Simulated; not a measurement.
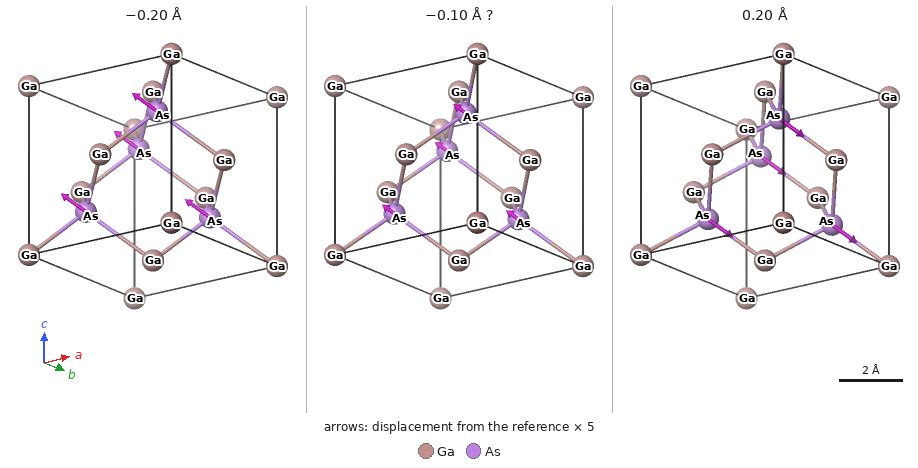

Crystalline GaAs (F-43m): the whole As sublattice is shifted rigidly, towards the nearest copy of atom 1 (Ga) at 2.448 Å, all else fixed. The picture is a ball-and-stick view of the conventional cell (4 times the calculation's cell), seen from a free direction. Purple arrows: displacements from the reference. Lengths and directions refer to the drawn axes.

Method: DFT LDA, scalar-relativistic, plane waves, PAW. Settings: plane-wave cutoff 420 eV; k-point mesh 10 × 10 × 10; occupations gaussian; smearing width 0.03 eV; no spin polarisation. Energies (free energies at the smearing named) are counted from the cell as listed in its source, which wasn't relaxed.

| displacement (Å) | E − E(ref) (meV/cell) |
| --- | --- |
| −0.20 | 142.7 |
| −0.15 | 85.1 |
| −0.10 | ? |
| 0.00 | 0.0 |
| 0.05 | 11.8 |
| 0.10 | 49.9 |
| 0.15 | 118.4 |
| 0.20 | 221.8 |

**Fill in the missing row.**

A straight line between the two neighbours gives 56.7 meV/cell. A cubic through the four nearest rows (−0.20, −0.15, 0.00, 0.05) gives, with Lagrange weights, (−0.3000)(142.7) + (1.0000)(85.1) + (0.5000)(0.0) + (−0.2000)(11.8) = 39.9 meV/cell. The calculation gives 40.1 meV/cell, so the cubic is 0.2 meV/cell too low and the straight line 16.6 meV/cell too high, as the curve bends upwards here.

The whole profile:

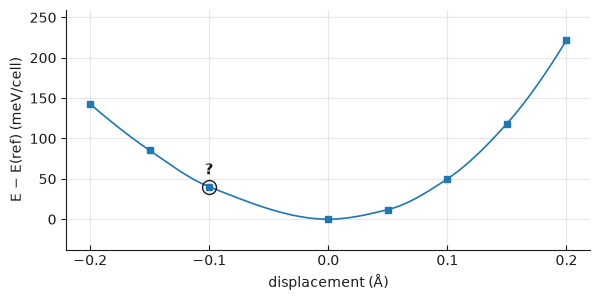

Time and hardware: 8 of the runs behind this (LDA single point; inputs of 2 atoms) took 3.4 to 8.6 s of wall time each (median 6.2 s), on one thread (processor not recorded). Launch command: `dft run input.yaml --threads 1 --pin off --max-ram 1228MiB --backend cpu --events-out ev --progress --plain --runs-dir out`. The program was a development build.
